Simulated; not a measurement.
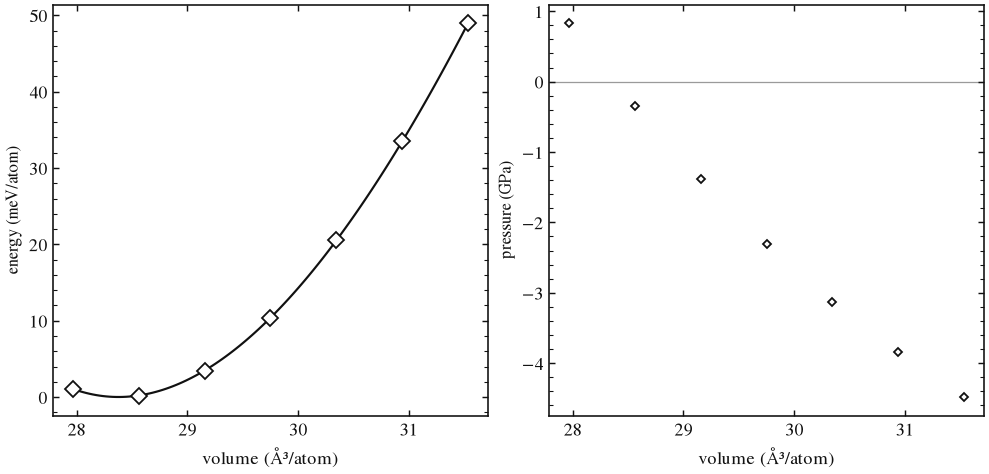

The picture above shows the energy and pressure against volume for InBi, space group P4/nmm (No. 129).

Cell as given: a = 4.959 Å, b = 4.959 Å, c = 4.840 Å, α = 90.00°, β = 90.00°, γ = 90.00°; 4 atoms.

Calculation: plane-wave DFT, no spin polarisation; energies at scaled volumes of the given cell, shape and fractions fixed, counted from the fit's minimum, third-order Birch-Murnaghan fit. Level: LDA.

k mesh 6×6×6; occupations Fermi–Dirac; smearing width 0.05 eV; potentials built-in PAW; wave cutoff 420 eV; density cutoff 1680 eV.

Give the values behind the plot as a table.

```json
{"volume (Å³/atom)": "27.97", "energy (meV/atom)": "1.06", "pressure (GPa)": "0.83"}
{"volume (Å³/atom)": "28.56", "energy (meV/atom)": "0.20", "pressure (GPa)": "-0.35"}
{"volume (Å³/atom)": "29.16", "energy (meV/atom)": "3.47", "pressure (GPa)": "-1.39"}
{"volume (Å³/atom)": "29.75", "energy (meV/atom)": "10.38", "pressure (GPa)": "-2.31"}
{"volume (Å³/atom)": "30.35", "energy (meV/atom)": "20.51", "pressure (GPa)": "-3.13"}
{"volume (Å³/atom)": "30.94", "energy (meV/atom)": "33.48", "pressure (GPa)": "-3.84"}
{"volume (Å³/atom)": "31.54", "energy (meV/atom)": "48.96", "pressure (GPa)": "-4.48"}
```

Caveats: spin-orbit coupling left out, heavy elements; the atomic fractions, and in a volume scan the shape, are frozen while scaling, which makes layered, chain and framework solids too stiff.

Cost: the LDA equation of state behind this (4 atoms in its input) took 29 s (wall time) on 2 threads of AMD EPYC 7B13 (Zen 3). The host was shared with other jobs. The program was a development build.
